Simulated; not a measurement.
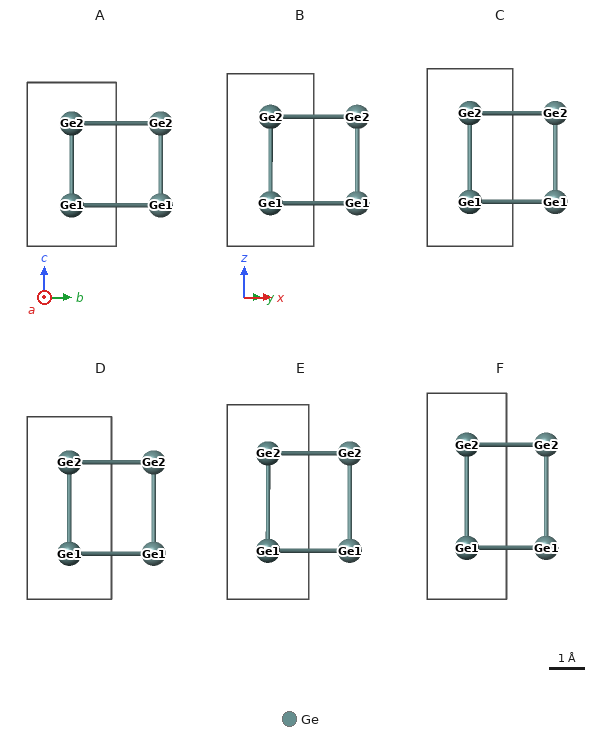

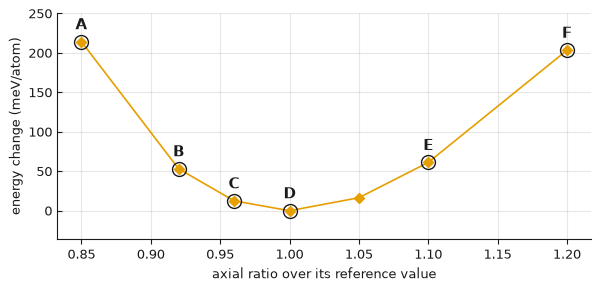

A scan of solid Ge (Cmcm): the ratio of the cell's length along z to its lengths across, counted as 1 for the reference, is changed at fixed volume (a c/a path), with the atoms kept at their fractional coordinates. x, y and z are the Cartesian axes of the input. The lettered frames are marked on the plot. Style: ball-and-stick. Shown: the cell of the calculation, repeated 3 × 2 × 1 with one cell outlined, along the a axis.

The calculation used an electronic-structure code, DFT r2SCAN, scalar-relativistic, plane waves, PAW. (plane-wave cutoff 500 eV; k-point mesh 26 × 26 × 12; occupations gaussian; smearing width 0.15 eV; no spin polarisation). Energies (free energies at the smearing named) are counted from the relaxed crystal.

### What does the scan show?

The lowest computed point lies at the relative ratio 1.00 (0.0 meV/atom). The distortion keeps the space group Cmcm. At the relative ratio 1.20 the cell of the drawing goes a 2.887 → 2.717 Å, b 2.887 → 2.717 Å, c 5.299 → 5.984 Å.

Timing: 7 of the runs behind this (r2SCAN single point; inputs of 2 atoms) needed 24 to 32 s of wall time each (median 25 s), on one thread of AMD EPYC 9R45 (Zen 5). The hosts were shared, so the times are rough. The program was a development build.
